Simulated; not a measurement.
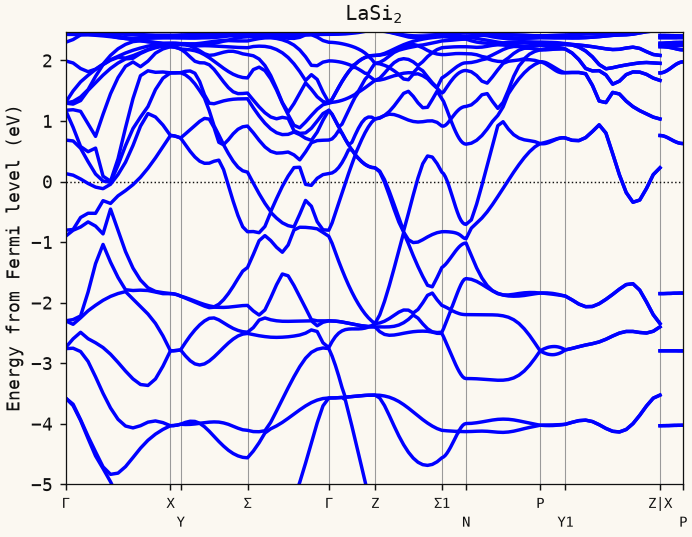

Band structure. Energies are counted from the Fermi level.

What lattice type does the k path imply?

Answer. A body-centred tetragonal lattice: the path Γ–X–Y–Σ–Γ–Z–Σ1–N–P–Y1–Z|X–P runs through the special points of its Brillouin zone.

The input:

```yaml
crystal:
  lattice:
    - [-2.1405, 2.1405, 6.875]
    - [2.1405, -2.1405, 6.875]
    - [2.1405, 2.1405, -6.875]
  atoms:
    - { symbol: La, position: [0.75, 0.25, 0.5] }
    - { symbol: La, position: [0.0, 0.0, 0.0] }
    - { symbol: Si, position: [0.584, 0.584, 0.0] }
    - { symbol: Si, position: [0.334, 0.834, 0.5] }
    - { symbol: Si, position: [0.166, 0.666, 0.5] }
    - { symbol: Si, position: [0.416, 0.416, 0.0] }
hamiltonian:
  xc: pbesol
  pseudopotentials: { kind: paw }
kpoints:
  mp_grid: { grid: [9, 9, 9] }
  band_path:
    path:
      - [[0.0, 0.0, 0.0], [-0.5, 0.5, 0.0], [-0.5, 0.5, -0.048467996], [-0.274233998, 0.274233998, -0.274233998], [0.0, 0.0, 0.0], [0.5, 0.5, -0.5], [0.274233998, 0.725766002, -0.725766002], [0.0, 0.5, -0.5], [-0.25, 0.75, -0.25], [0.048467996, 0.951532004, -0.5], [0.5, 0.5, -0.5]]
      - [[-0.5, 0.5, 0.0], [-0.25, 0.75, -0.25]]
    npoints: 14
scf:
  occupations: { method: fermi_dirac, width: 0.05 }
  n_extra_bands: 15
output:
  forces: true
  stress: true
  eigenvalues: true
  fatbands: true
```

System: LaSi₂, space group I4_1/amd, 6 atoms in the primitive cell.

Level of theory: PBEsol, built-in PAW, no spin polarisation, no spin-orbit coupling, 9×9×9 k mesh, 420 eV cutoff, Fermi-Dirac smearing of 0.05 eV.

Metal, semiconductor or insulator?

Answer. A metal: bands cross the Fermi level along this path.

Which levels at Σ lie nearest to the Fermi level?

Answer. At Σ the nearest levels lie 0.83 eV below and 0.15 eV above the Fermi level.

Spin-orbit coupling is left out, which matters for La. The PAW data sets were made with another functional. Bands are joined in order of energy, so crossings between the computed points show as kinks or gaps. In reduced coordinates of the cell that was run, X is (−0.5, 0.5, 0), Y is (−0.5, 0.5, −0.048), Σ is (−0.274, 0.274, −0.274), Z is (0.5, 0.5, −0.5), Σ1 is (0.274, 0.726, −0.726), N is (0, 0.5, −0.5), P is (−0.25, 0.75, −0.25) and Y1 is (0.048, 0.952, −0.5).

Cost: a run of the PBEsol band structure behind this (6 atoms in its input) needed 35 s of wall time on one thread of Intel Xeon at 2.3 GHz, with a peak memory of 0.61 GiB. Command: `dft run input.yaml --threads 1 --pin off --max-ram 3584MiB --backend cpu --events-out ev --progress --plain --runs-dir out`. The host was shared, so the time is rough. The program was a development build.
